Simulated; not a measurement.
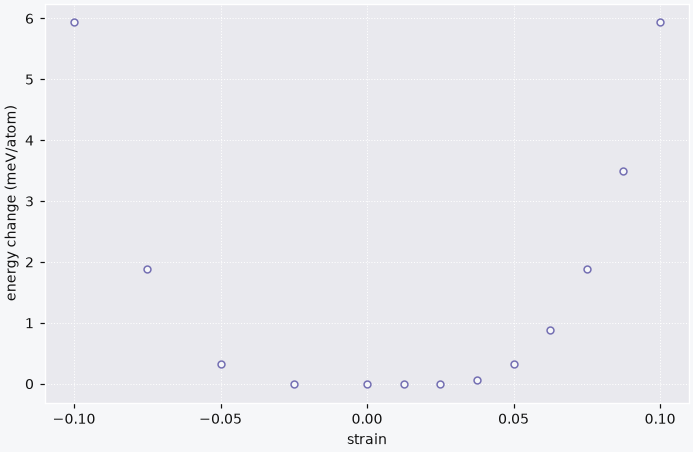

The plot gives the computed energy change against strain.

Calculation: homogeneous strain of a crystal along one Voigt pattern with engineering shear, fractional coordinates fixed, by plane-wave density functional theory with PAW datasets, free energies less that of the undisturbed cell, pressure positive in compression; scalar-relativistic. Level: r2SCAN, no spin polarisation.

For which of these solids was it computed?
A. CdF₂, Fm-3m (No. 225), 13.0 Å³/atom, strain pattern [1, 0, 0, 0, 0, 0]
B. Sr, Im-3m (No. 229), 57.0 Å³/atom, strain pattern [1, -1, 0, 0, 0, 0]
C. HgF₂, Fm-3m (No. 225), 14.2 Å³/atom, strain pattern [0, 0, 0, 0, 0, 1]
D. PbF₂, Fm-3m (No. 225), 17.5 Å³/atom, strain pattern [0, 0, 0, 0, 1, 0]

B, Sr: energy change from −0.01 meV/atom to 5.94 meV/atom. The others give: CdF₂, energy change from 0 meV/atom to 229 meV/atom; HgF₂, energy change from −0.01 meV/atom to 0.19 meV/atom; PbF₂, energy change from 0.00 meV/atom to 17.70 meV/atom.

For CdF₂, limits of the calculation: reference crystal is not relaxed.

For HgF₂, limits of the calculation: reference crystal is not relaxed.

For PbF₂, limits of the calculation: reference crystal is not relaxed.

For Sr, limits of the calculation: reference crystal is not relaxed.

Cost: 37 of the runs behind this (r2SCAN single point) took 3.8 to 44 s of wall time each (median 10 s), on one thread of Arm Neoverse V1. Launch command: `dft run input.yaml --threads 1 --pin off --max-ram 2560MiB --backend cpu --events-out ev --progress --plain --runs-dir out`. The hosts were shared, so the times are rough. The program was a development build.
